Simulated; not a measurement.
# Run report: W₂BS₄, single-point calculation (part 1 of 2)

System: W₂BS₄ (slab, 7 atoms in the cell).
Method: DFT PBE+D3(BJ), scalar-relativistic, plane waves, PAW, spin-polarised.

The structure derives from an entry of the Crystallography Open Database. It belongs to a series of runs on one base structure; here: B lifted by +2.00 A from its best place. Figures and captions count atoms from 1; the log counts them from 0 in places.

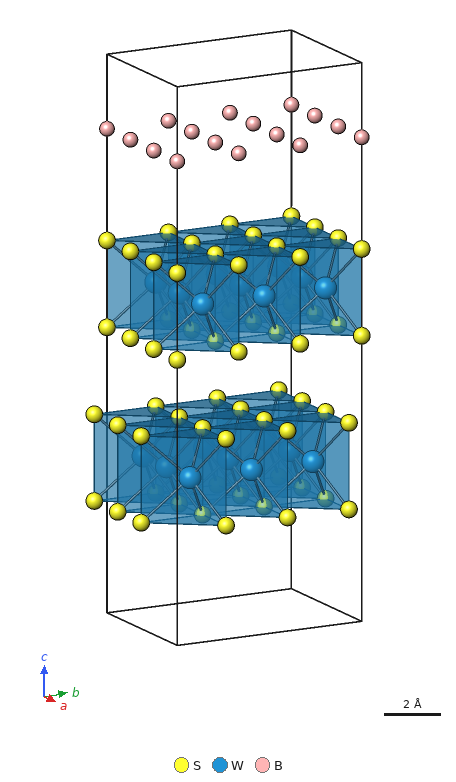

Figure 1. The structure (polyhedral view of the 3 × 3 repeat of the cell, with the vacuum cut short, seen slightly off an axis; polyhedra are completed across the faces of the cell). An atom can appear more than once, as a periodic image.

### Input file
```yaml
crystal:
  lattice:
    - [3.1572031357, 0.0, 0.0]
    - [-1.5786015678, 2.7342181204, 0.0]
    - [0.0, 0.0, 28.1845726501]
  atoms:
    - { symbol: S, position: [0.3333333333, 0.6666666667, 0.3015834267] }
    - { symbol: W, position: [0.6666666667, 0.3333333333, 0.3574026073] }
    - { symbol: S, position: [0.3333333333, 0.6666666667, 0.4131787546] }
    - { symbol: S, position: [0.0, 0.0, 0.5171418552] }
    - { symbol: W, position: [0.3333333333, 0.6666666667, 0.5729969008] }
    - { symbol: S, position: [0.0, 0.0, 0.6289771281] }
    - { symbol: B, position: [0.0, 0.0, 0.7728318168], spin: 1.0 }
basis:
  ecutwfc: 420
kpoints:
  mp_grid: { grid: [9, 9, 1] }
hamiltonian:
  xc: pbe
  dispersion: d3bj
scf:
  occupations: { method: gaussian, width: 0.05 }
output:
  forces: true
  stress: true
  eigenvalues: true
  populations: true
  write_density: true
  write_potential: true
  elf: true
  volumetric_format: npy
magnetization:
  spin_polarized: true
efield:
  axis: 3
  dipole_correction: true
  ramp_width: 0.04
```

Machine: 2 threads of Intel Xeon (Granite Rapids), 32 GiB of memory available, shared host.

Run as:
```bash
dft run input.yaml --threads 2 --pin off --max-ram 5120MiB --backend cpu --events-out ev --progress --plain --runs-dir out
```

### The program's output
```
Engine: dft, x86_64-unknown-linux-gnu
Pseudopotentials: kind: paw
Pseudopotential: S, paw, valence charge 6, recommended cutoff 420 eV (normal), S.paw
Pseudopotential: W, paw, valence charge 14, recommended cutoff 420 eV (normal), W.paw
Pseudopotential: B, paw, valence charge 3, recommended cutoff 420 eV (normal), B.paw
Functional definition: PBE
  parameter kappa = 0.804
  parameter beta = 0.06672455060314922
  exchange = pbe_x(kappa = kappa, mu = beta*pi^2/3)
  correlation = pbe_c(beta = beta)
Crystal: 7 atoms, lattice volume = 243.303 Å³
Basis set: ecut = 420 eV, 4691 PW (Γ), exchange–correlation on 48×48×384 points (8 copies of the dense FFT grid, shifted against one another)
Bands: 35, of which v1, the nominal top of the filled ones, is band 28 counted from 1 (27 counted from 0)
Symmetry: 6 space group operations
k-points: 12 of 81 (time reversal used)
Non-local potential: S, projectors of the file, l = 0: 2, l = 1: 2, l = 2: 2
Non-local potential: W, projectors of the file, l = 0: 3, l = 1: 2, l = 2: 2, l = 3: 1
Non-local potential: B, projectors of the file, l = 0: 2, l = 1: 2, l = 2: 1
PAW form: soft (Blöchl's): semilocal exchange-correlation on the pseudo side does not see the compensation charge
PAW one-centre angular grid: S, 110 points (default); XC on 64 Gauss nodes
PAW one-centre angular grid: W, 590 points (default); XC on 64 Gauss nodes
PAW one-centre angular grid: B, 110 points (default); XC on 64 Gauss nodes
Starting moments: Σ|m| = 1 μB on 1 of 7 sites
Initial wavefunctions: pseudopotential atomic-orbital guess
Functional: x = pbe(κ = 0.804, μ = 0.2195149727645171), c = pbe(β = 0.06672455060314922)
SCF iter   1: F=—  HF=-24536.914763 eV  |F-HF|=—  |Δ(HF+E_count)|=         —  Δρ=1.67e-2 (↑1.67e-2 ↓1.62e-2)  dr2=2.70e0  dr2_m=5.12e-2  M=0.471 μB ∫|m|=0.471 μB  β_m=0.57  ethr=3.10e-3  p=0.000 e·Å  D=7.81e-8 V/Å  ΔV_dip=-0.00 eV  dr2_dipole=8.69e-3  V_vac-E_F(+/−)=4.93/4.93 eV  ⟨swp⟩=9.0  Hψ=4407  notcnv=0
Mixer restart at iter 1: flushing history
efield: sawtooth ramp at fractional position 0.0172 (placed from the atoms, in the widest stretch of the axis that holds none; the zero of the levels goes with the place), width 0.0400; the density the first Hamiltonian is built on has a dipole p = 0.000 e·Å; the dipole correction subtracts the counter field D = 7.81e-8 V/Å, which shifts the + side's vacuum level by -0.00 eV against the − side's; the planar-averaged density in the ramp window peaks in size at 4.3e-7 e/Å³
preconditioner: auto → Resta (q_TF=auto, 2.129 Å⁻¹)  ε∞=4.1  [insulator: Δε(μ)=0.055 eV  Ē_g=8.416 eV  σ=0.050 eV  W_gap=0.56  n_scr=18 (ndim 8)  ℏωp=14.9 eV  f_vac=0.428  D(μ)=2.48/eV (n_scr^D=12)  ε∞_Penn≈4.1  vacuum switching on, ρ_ref=5.1e-3 e/Å³]
spin=Collinear: Resta preconditioning applied to the charge; magnetization (m = ρ↑ − ρ↓) channel mixes plain (no charge-response kernel on spin).
SCF iter   2: F=—  HF=-24536.457133 eV  |F-HF|=—  |Δ(HF+E_count)|=   4.58e-1  Δρ=1.09e-2 (↑1.09e-2 ↓1.06e-2)  dr2=1.11e0  dr2_m=3.20e-2  M=0.249 μB ∫|m|=0.249 μB  β_m=0.51  ethr=3.10e-3  p=0.011 e·Å  D=8.31e-3 V/Å  ΔV_dip=-0.23 eV  dr2_dipole=6.86e-4  V_vac-E_F(+/−)=4.90/5.13 eV  ⟨swp⟩=2.9  Hψ=1493  notcnv=0  defer=34
preconditioner: auto → LDOS  [metal: Δε(μ)=0.031 eV  Ē_g=8.203 eV  σ=0.050 eV  W_gap=0.32  n_scr=18 (ndim 8)  ℏωp=14.9 eV  f_vac=0.428  D(μ)=2.59/eV (n_scr^D=12)]
spin=Collinear: LDOS preconditioning applied to the charge; magnetization (m = ρ↑ − ρ↓) channel mixes plain (no charge-response kernel on spin).
density mixer auto → msr1: a metal under ldos (density of states about μ 0.53 of a free-electron gas's, 18 screened modes)
SCF iter   3: F=—  HF=-24536.424016 eV  |F-HF|=—  |Δ(HF+E_count)|=   3.31e-2  Δρ=7.06e-3 (↑7.06e-3 ↓7.03e-3)  dr2=1.80e0  dr2_m=2.45e-3  M=0.061 μB ∫|m|=0.069 μB  β_m=0.38  ethr=2.02e-3  p=-0.061 e·Å  D=-4.51e-2 V/Å  ΔV_dip=1.27 eV  dr2_dipole=1.06e-1  V_vac-E_F(+/−)=4.81/3.54 eV  ⟨swp⟩=3.2  Hψ=1617  notcnv=0  defer=41
SCF iter   4: F=—  HF=-24536.148453 eV  |F-HF|=—  |Δ(HF+E_count)|=   2.76e-1  Δρ=2.23e-3 (↑2.23e-3 ↓2.11e-3)  dr2=6.77e-2  dr2_m=6.09e-4  M=0.015 μB ∫|m|=0.032 μB  β_m=0.42  ethr=2.02e-3  p=0.001 e·Å  D=7.69e-4 V/Å  ΔV_dip=-0.02 eV  dr2_dipole=6.46e-3  V_vac-E_F(+/−)=4.78/4.80 eV  ⟨swp⟩=3.3  Hψ=1502  notcnv=0  defer=41
SCF iter   5: F=—  HF=-24536.137012 eV  |F-HF|=—  |Δ(HF+E_count)|=         —  Δρ=1.13e-3 (↑1.13e-3 ↓1.08e-3)  dr2=3.93e-2  dr2_m=6.29e-5  M=0.019 μB ∫|m|=0.030 μB  β_m=0.42  ethr=1.23e-4  p=-0.017 e·Å  D=-1.25e-2 V/Å  ΔV_dip=0.35 eV  dr2_dipole=8.72e-3  V_vac-E_F(+/−)=4.73/4.38 eV  ⟨swp⟩=2.7  Hψ=1456  notcnv=0  defer=43
Mixer restart at iter 5: flushing history
SCF iter   6: F=—  HF=-24536.158882 eV  |F-HF|=—  |Δ(HF+E_count)|=   2.19e-2  Δρ=1.54e-3 (↑1.54e-3 ↓1.54e-3)  dr2=2.34e-1  dr2_m=2.49e-5  M=0.035 μB ∫|m|=0.041 μB  β_m=0.20  ethr=7.14e-5  p=0.031 e·Å  D=2.31e-2 V/Å  ΔV_dip=-0.65 eV  dr2_dipole=7.13e-2  V_vac-E_F(+/−)=4.71/5.36 eV  ⟨swp⟩=3.5  Hψ=1681  notcnv=0  defer=53  recentre
SCF iter   7: F=—  HF=-24536.132968 eV  |F-HF|=—  |Δ(HF+E_count)|=   2.59e-2  Δρ=7.47e-4 (↑7.47e-4 ↓7.23e-4)  dr2=1.52e-2  dr2_m=1.99e-5  M=0.029 μB ∫|m|=0.037 μB  β_m=0.24  ethr=7.14e-5  p=-0.013 e·Å  D=-9.65e-3 V/Å  ΔV_dip=0.27 eV  dr2_dipole=2.70e-3  V_vac-E_F(+/−)=4.72/4.45 eV  ⟨swp⟩=3.9  Hψ=1548  notcnv=0  defer=51
SCF iter   8: F=—  HF=-24536.131470 eV  |F-HF|=—  |Δ(HF+E_count)|=   1.50e-3  Δρ=4.65e-4 (↑4.52e-4 ↓4.65e-4)  dr2=2.90e-3  dr2_m=4.03e-5  M=0.044 μB ∫|m|=0.048 μB  β_m=0.15  ethr=2.76e-5  p=-0.006 e·Å  D=-4.11e-3 V/Å  ΔV_dip=0.12 eV  dr2_dipole=5.42e-6  V_vac-E_F(+/−)=4.69/4.58 eV  ⟨swp⟩=2.3  Hψ=1077  notcnv=0  defer=42
SCF iter   9: F=—  HF=-24536.131648 eV  |F-HF|=—  |Δ(HF+E_count)|=   1.77e-4  Δρ=3.18e-4 (↑2.96e-4 ↓3.18e-4)  dr2=1.61e-3  dr2_m=5.04e-5  M=0.053 μB ∫|m|=0.056 μB  β_m=0.23  ethr=5.27e-6  p=-0.005 e·Å  D=-3.59e-3 V/Å  ΔV_dip=0.10 eV  dr2_dipole=4.54e-5  V_vac-E_F(+/−)=4.67/4.56 eV  ⟨swp⟩=2.0  Hψ=1061  notcnv=0  defer=42
SCF iter  10: F=—  HF=-24536.132085 eV  |F-HF|=—  |Δ(HF+E_count)|=   4.37e-4  Δρ=1.82e-4 (↑1.82e-4 ↓1.60e-4)  dr2=3.03e-4  dr2_m=2.85e-5  M=0.060 μB ∫|m|=0.061 μB  β_m=0.30  ethr=2.93e-6  p=-0.006 e·Å  D=-4.21e-3 V/Å  ΔV_dip=0.12 eV  dr2_dipole=4.05e-6  V_vac-E_F(+/−)=4.61/4.49 eV  ⟨swp⟩=2.0  Hψ=1081  notcnv=0  defer=43
SCF iter  11: F=—  HF=-24536.132058 eV  |F-HF|=—  |Δ(HF+E_count)|=   2.75e-5  Δρ=1.22e-4 (↑1.22e-4 ↓1.03e-4)  dr2=2.59e-4  dr2_m=1.04e-5  M=0.060 μB ∫|m|=0.061 μB  β_m=0.27  ethr=5.51e-7  p=-0.005 e·Å  D=-3.37e-3 V/Å  ΔV_dip=0.09 eV  dr2_dipole=9.87e-6  V_vac-E_F(+/−)=4.60/4.51 eV  ⟨swp⟩=2.0  Hψ=1144  notcnv=0  defer=43
SCF iter  12: F=—  HF=-24536.132036 eV  |F-HF|=—  |Δ(HF+E_count)|=   2.12e-5  Δρ=5.58e-5 (↑5.58e-5 ↓3.92e-5)  dr2=6.44e-5  dr2_m=1.66e-6  M=0.060 μB ∫|m|=0.061 μB  β_m=0.33  ethr=4.71e-7  p=-0.004 e·Å  D=-3.05e-3 V/Å  ΔV_dip=0.09 eV  dr2_dipole=7.61e-6  V_vac-E_F(+/−)=4.59/4.50 eV  ⟨swp⟩=2.0  Hψ=1068  notcnv=0  defer=43
SCF iter  13: F=—  HF=-24536.132035 eV  |F-HF|=—  |Δ(HF+E_count)|=   1.40e-6  Δρ=3.57e-5 (↑1.96e-5 ↓3.57e-5)  dr2=1.23e-5  dr2_m=1.12e-6  M=0.061 μB ∫|m|=0.062 μB  β_m=0.51  ethr=1.17e-7  p=-0.004 e·Å  D=-2.92e-3 V/Å  ΔV_dip=0.08 eV  dr2_dipole=3.49e-6  V_vac-E_F(+/−)=4.56/4.48 eV  ⟨swp⟩=2.1  Hψ=1056  notcnv=0  defer=43
SCF iter  14: F=—  HF=-24536.132035 eV  |F-HF|=—  |Δ(HF+E_count)|=   3.81e-7  Δρ=1.11e-5 (↑6.64e-6 ↓1.11e-5)  dr2=3.37e-6  dr2_m=5.68e-8  M=0.060 μB ∫|m|=0.061 μB  β_m=0.54  ethr=2.24e-8  p=-0.004 e·Å  D=-3.17e-3 V/Å  ΔV_dip=0.09 eV  dr2_dipole=2.72e-7  V_vac-E_F(+/−)=4.56/4.47 eV  ⟨swp⟩=2.1  Hψ=1117  notcnv=0  defer=43
SCF iter  15: F=—  HF=-24536.132034 eV  |F-HF|=—  |Δ(HF+E_count)|=   2.53e-7  Δρ=7.11e-6 (↑5.27e-6 ↓7.11e-6)  dr2=8.12e-7  dr2_m=2.06e-8  M=0.060 μB ∫|m|=0.061 μB  β_m=0.53  ethr=6.13e-9  p=-0.004 e·Å  D=-3.27e-3 V/Å  ΔV_dip=0.09 eV  dr2_dipole=9.16e-8  V_vac-E_F(+/−)=4.56/4.47 eV  ⟨swp⟩=2.1  Hψ=1155  notcnv=0  defer=43
SCF iter  16: F=—  HF=-24536.132034 eV  |F-HF|=—  |Δ(HF+E_count)|=   2.29e-8  Δρ=4.77e-6 (↑3.19e-6 ↓4.77e-6)  dr2=5.09e-7  dr2_m=1.24e-8  M=0.060 μB ∫|m|=0.061 μB  β_m=0.51  ethr=1.48e-9  p=-0.004 e·Å  D=-3.32e-3 V/Å  ΔV_dip=0.09 eV  dr2_dipole=3.75e-8  V_vac-E_F(+/−)=4.56/4.47 eV  ⟨swp⟩=2.0  Hψ=1186  notcnv=0  defer=43
SCF iter  17: F=—  HF=-24536.132034 eV  |F-HF|=—  |Δ(HF+E_count)|=   6.25e-8  Δρ=3.37e-6 (↑2.61e-6 ↓3.37e-6)  dr2=5.62e-7  dr2_m=5.24e-9  M=0.060 μB ∫|m|=0.061 μB  β_m=0.42  ethr=9.25e-10  p=-0.005 e·Å  D=-3.37e-3 V/Å  ΔV_dip=0.09 eV  dr2_dipole=5.05e-8  V_vac-E_F(+/−)=4.56/4.47 eV  ⟨swp⟩=2.0  Hψ=1117  notcnv=0  defer=43
SCF iter  18: F=—  HF=-24536.132034 eV  |F-HF|=—  |Δ(HF+E_count)|=   2.08e-8  Δρ=1.16e-6 (↑9.91e-7 ↓1.16e-6)  dr2=4.95e-8  dr2_m=8.98e-10  M=0.060 μB ∫|m|=0.061 μB  β_m=0.39  ethr=9.25e-10  p=-0.005 e·Å  D=-3.35e-3 V/Å  ΔV_dip=0.09 eV  dr2_dipole=2.66e-8  V_vac-E_F(+/−)=4.56/4.47 eV  ⟨swp⟩=2.0  Hψ=1086  notcnv=0  defer=43
SCF iter  19: F=—  HF=-24536.132034 eV  |F-HF|=—  |Δ(HF+E_count)|=  7.64e-10  Δρ=8.75e-7 (↑8.75e-7 ↓8.18e-7)  dr2=4.32e-8  dr2_m=2.25e-10  M=0.060 μB ∫|m|=0.061 μB  β_m=0.33  ethr=9.00e-11  p=-0.005 e·Å  D=-3.38e-3 V/Å  ΔV_dip=0.10 eV  dr2_dipole=7.14e-9  V_vac-E_F(+/−)=4.56/4.47 eV  ⟨swp⟩=2.2  Hψ=1174  notcnv=0  defer=43
SCF iter  20: F=-24536.132034 eV  HF=-24536.132034 eV  |F-HF|=3.29e-9  |Δ(HF+E_count)|=   4.29e-9  Δρ=4.87e-7 (↑4.87e-7 ↓4.33e-7)  dr2=1.11e-8  dr2_m=4.19e-11  M=0.060 μB ∫|m|=0.061 μB  ethr=7.85e-11  p=-0.005 e·Å  D=-3.39e-3 V/Å  ΔV_dip=0.10 eV  dr2_dipole=1.27e-10  V_vac-E_F(+/−)=4.56/4.47 eV  ⟨swp⟩=15.2  Hψ=6314  notcnv=0
SCF 1 converged in 20 iterations: F = -24536.132034 eV  dr2 = 1.11e-8
  greatest PAW one-centre occupation: 1.000 electrons in one spin orbital (limit 2), on the W atom at site 4 (counted from 0), in its partial waves of l = 0
```

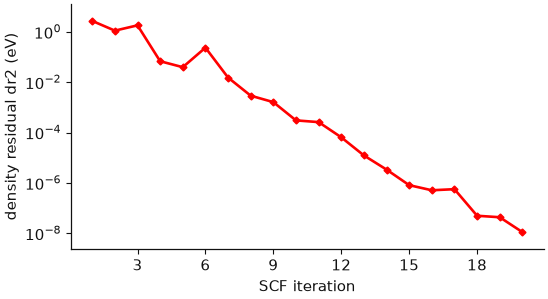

Figure 2. Convergence of the self-consistent field: density residual dr2 against the SCF iteration. The residual comes down, with one marked jump up, by a factor of about 6, at step 6.

Cost: the PBE+D3(BJ) single point behind this (7 atoms in its input) needed 13 s of wall time on 2 threads of Intel Xeon 6975P-C (Granite Rapids). The machine was shared, and the program was a development build.
